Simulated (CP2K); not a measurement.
**Energy of TiW along an even scaling of the cell**

System: TiW (Cmmm, 2 atoms in the cell).
Method: Kohn-Sham DFT of a periodic cell, PBEsol, GTH-PBE with UZH-TZVP basis, no spin polarisation (CP2K 2026.2).

The 6 runs differ only in the geometry, by an even scaling of the cell at fixed fractional positions. The structure derives from a Materials Project entry.

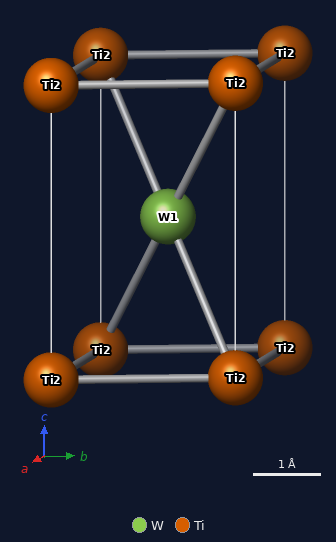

Figure 1. The structure of run 4 (ball-and-stick view of the cell of the calculation, seen slightly off an axis; atoms are numbered from 1 in the order of the input). An atom can appear more than once, as a periodic image.

### Input of run 4
```
&GLOBAL
  PROJECT tiw_eos
  RUN_TYPE ENERGY_FORCE
  PRINT_LEVEL LOW
&END GLOBAL
&FORCE_EVAL
  METHOD QS
  STRESS_TENSOR ANALYTICAL
  &DFT
    BASIS_SET_FILE_NAME BASIS_MOLOPT_UZH
    POTENTIAL_FILE_NAME POTENTIAL_UZH
    WFN_RESTART_FILE_NAME previous-RESTART.kp
    &MGRID
      CUTOFF 450
      REL_CUTOFF 60
      NGRIDS 4
    &END MGRID
    &QS
      METHOD GPW
      EPS_DEFAULT 1.0E-10
    &END QS
    &KPOINTS
      SCHEME MONKHORST-PACK 10 10 6
      GAMMA_CENTERED T
      SYMMETRY T
      SYMMETRY_BACKEND SPGLIB
    &END KPOINTS
    &SCF
      SCF_GUESS RESTART
      EPS_SCF 1.0E-6
      MAX_SCF 100
      ADDED_MOS 16
      CHOLESKY OFF
      EPS_EIGVAL 1.0E-7
      &DIAGONALIZATION ON
        ALGORITHM STANDARD
      &END DIAGONALIZATION
      &MIXING ON
        METHOD BROYDEN_MIXING
        ALPHA 0.4
        BETA 1.5
        NBUFFER 8
      &END MIXING
      &SMEAR ON
        METHOD FERMI_DIRAC
        ELECTRONIC_TEMPERATURE 580.23
      &END SMEAR
    &END SCF
    &XC
      &XC_FUNCTIONAL
        &GGA_X_PBE_SOL
        &END GGA_X_PBE_SOL
        &GGA_C_PBE_SOL
        &END GGA_C_PBE_SOL
      &END XC_FUNCTIONAL
    &END XC
    &PRINT
      &KPOINTS ON
      &END KPOINTS
      &MULLIKEN ON
      &END MULLIKEN
      &MO ON
        ENERGIES T
        OCCUPATION_NUMBERS T
        &EACH
          QS_SCF 0
        &END EACH
        ADD_LAST NUMERIC
      &END MO
    &END PRINT
  &END DFT
  &SUBSYS
    &CELL
      A 2.7793245080 0.0000000000 0.0000000000
      B -0.9272814605 2.6200751543 0.0000000000
      C 0.0000000000 0.0000000000 4.4977078421
      PERIODIC XYZ
    &END CELL
    &COORD
      SCALED
      W   0.5000000000 0.5000000000 0.5000000000
      Ti  0.0000000000 0.0000000000 0.0000000000
    &END COORD
    &KIND W
      BASIS_SET TZVP-MOLOPT-PBE-GTH-q14
      POTENTIAL GTH-PBE-q14
    &END KIND
    &KIND Ti
      BASIS_SET TZVP-MOLOPT-PBE-GTH-q12
      POTENTIAL GTH-PBE-q12
    &END KIND
    &PRINT
      &ATOMIC_COORDINATES ON
      &END ATOMIC_COORDINATES
      &CELL ON
      &END CELL
    &END PRINT
  &END SUBSYS
  &PRINT
    &FORCES ON
    &END FORCES
    &STRESS_TENSOR ON
    &END STRESS_TENSOR
  &END PRINT
&END FORCE_EVAL
```

Command:
```bash
OMP_NUM_THREADS=1 cp2k.psmp -i tiw_eos.inp -o tiw_eos.out
```

Lattice vectors (Å) and fractional positions of run 4:
```
   2.779325    0.000000    0.000000
  -0.927281    2.620075    0.000000
   0.000000    0.000000    4.497708
W   0.500000  0.500000  0.500000
Ti  0.000000  0.000000  0.000000
```

Run 3 differs from it as follows:
```diff
-      A 2.7793245080 0.0000000000 0.0000000000
-      B -0.9272814605 2.6200751543 0.0000000000
-      C 0.0000000000 0.0000000000 4.4977078421
+      A 2.7425079279 0.0000000000 0.0000000000
+      B -0.9149981406 2.5853680855 0.0000000000
+      C 0.0000000000 0.0000000000 4.4381285375
```

### Results, with one run withheld

```tsv
run	volume per atom (Å³)	free energy per atom, from the lowest run given (meV)	pressure (GPa)
1	15.092	11.82	8.37
2	15.413	0.00	3.51
3	15.734	?	?
4	16.376	16.79	−8.52
5	16.697	37.21	−11.81
6	17.018	63.93	−14.79
```

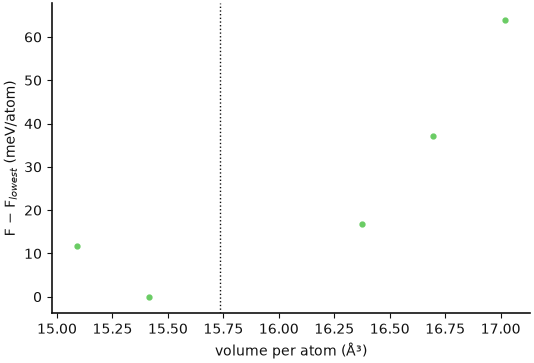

Figure 2. Free energy per atom of the runs given; the dotted line marks run 3.

Estimate the energy of run 3 from the others.

A cubic polynomial in V^(−2/3) (the Birch–Murnaghan form), fitted to the 5 runs given, misses them by under 0.01 meV per atom. With x = V^(−2/3) − 0.15690 Å⁻², it reads F = 4.4256 − 5094 x + 9.0718e+05 x² − 7.6192e+05 x³ (meV per atom). At run 3 it gives −2.55 meV per atom, and the run itself gives −2.56. The slope of the fit gives a pressure −dF/dV of −0.89 GPa there, and the run prints −0.89 GPa. The fit has its minimum at 15.666 Å³ per atom, where V d²F/dV² gives 209 GPa. Cell shape and fractional positions are held, so this is the stiffness under even scaling; the relaxed bulk modulus wasn't computed.

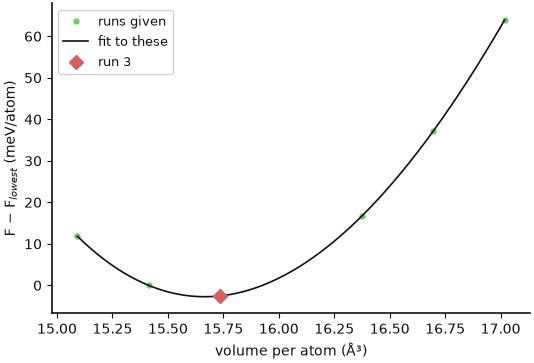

Figure 3. The fit and the withheld run.

### Some lines of the output (run 3)
```
[...]
 CELL| Volume [angstrom^3]:                                            31.468073
 CELL_REF| Volume [angstrom^3]:                                        31.468073
                        Smear method:                                FERMI_DIRAC
  Step     Update method      Time    Convergence         Total energy    Change
  Fermi energy:                                                 0.50078768723535
  Total energy:                                              -126.04629387299011
  Total energy (extrapolated to T->0):                       -126.04584772646461
 MO| E(Fermi):            0.500788 a.u.         13.627126 eV
```

Notes: Spin–orbit coupling is left out, which matters for W.

Timing: 6 timed runs behind this (PBEsol single point; inputs of 2 atoms) took 2.3 to 3.5 min of wall time each (median 3.1 min), on one thread of AMD EPYC 7R43 (Zen 3). The hosts were shared with other jobs, which can slow a run.
